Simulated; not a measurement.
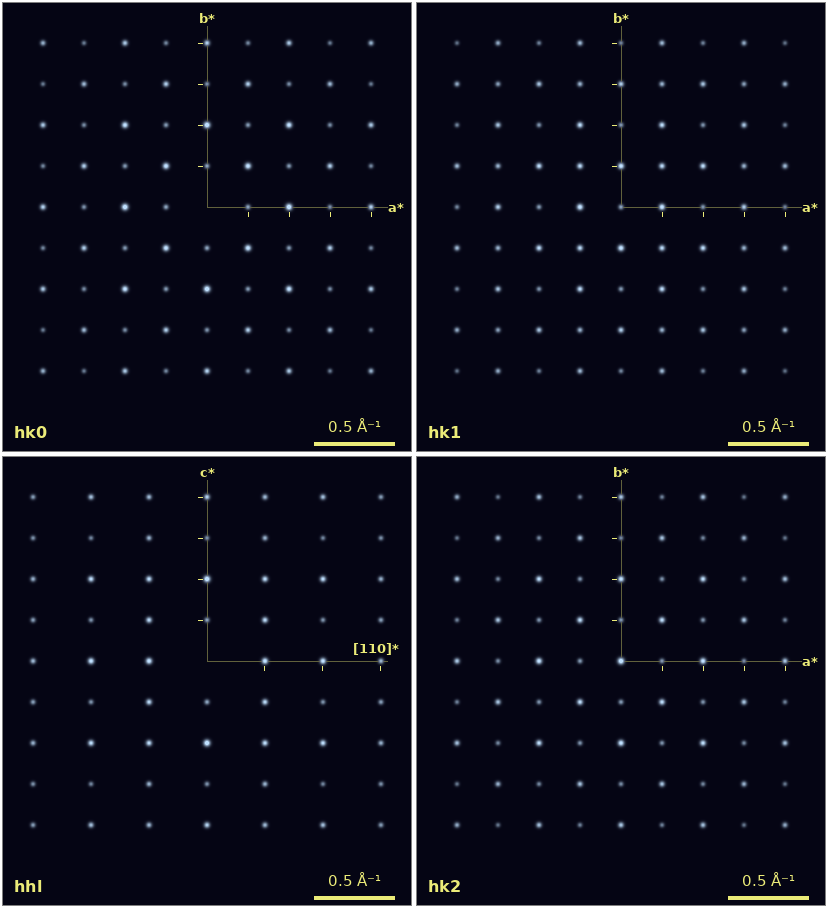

Simulated precession-type sections (X-rays; kinematic intensities, B = 0.5 Å²). The ticks mark integer indices of the conventional cell.

Question: Read the reciprocal cell and give the direct cell.

Answer: a* = 0.258, b* = 0.258, c* = 0.258 Å⁻¹; the cell is cubic with a = 3.88 Å.

Question: List the systematic absences.

Answer: Reflections are present only under these conditions. hkl: no condition; hk0: no condition; hhl: no condition; h00: no condition. The lattice is primitive (P).

Question: Which space groups fit?

Answer: The intensities have Laue symmetry m-3m (the hk0 layer shows 4mm, hk1 shows 4mm). With these conditions the candidates are P432 (No. 207), P-43m (No. 215), Pm-3m (No. 221). Diffraction geometry alone does not choose among them; the structure has Pm-3m. The compound is BaTiO3. Structure: coordinates from a relaxation (final pressure about 20 GPa) with the program, DFT, PAW plane waves, r2scan.

The run behind this (10 atoms in its input) needed 3.4 min (wall time) on 2 threads of Arm Neoverse N1. Launch command: `dft run input.yaml --threads 2 --pin off --max-ram 3584MiB --backend cpu --events-out ev --progress --plain --runs-dir out`. The host was shared, so the time is rough. The program was a development build.
